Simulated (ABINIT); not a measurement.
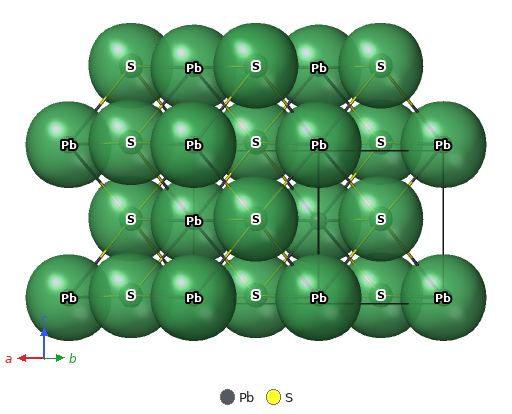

PbS. Isosurface of the valence electron density at 0.3 e/Å³ (green), seen along [110]. Sticks mark near contacts.

Space group Cm (the symbol depends on the tolerance); a cell that goes back to a database of computed crystals (as listed there, or changed since), not necessarily the ambient phase.

Theory: ABINIT 10.8.3, Kohn-Sham DFT of a periodic cell, PBE, JTH PAW PBE v2.0.

In a PAW calculation such maps are meaningful between the atoms, not at the nuclei.

### What does this surface tell about the bonding?

At this value the density breaks into separate islands; it holds about 80 % of the electrons treated as valence. It bridges none of the near contacts. It is pinched off along the shortest Pb–S (2.94 Å), Pb–S (2.99 Å) and Pb–S (3.03 Å) contacts. On the grid the lowest density along these lines, outside the cores, is 0.23 e/Å³ (Pb–S, 2.94 Å), 0.22 e/Å³ (Pb–S, 2.99 Å) and 0.2 e/Å³ (Pb–S, 3.03 Å).

Timing: the PBE single point behind this (2 atoms in its input) took 3.6 min of wall time on one thread of Arm Neoverse V2. The command was `abinit run.abi > log 2>&1`. The host was shared with other jobs, which can slow a run.
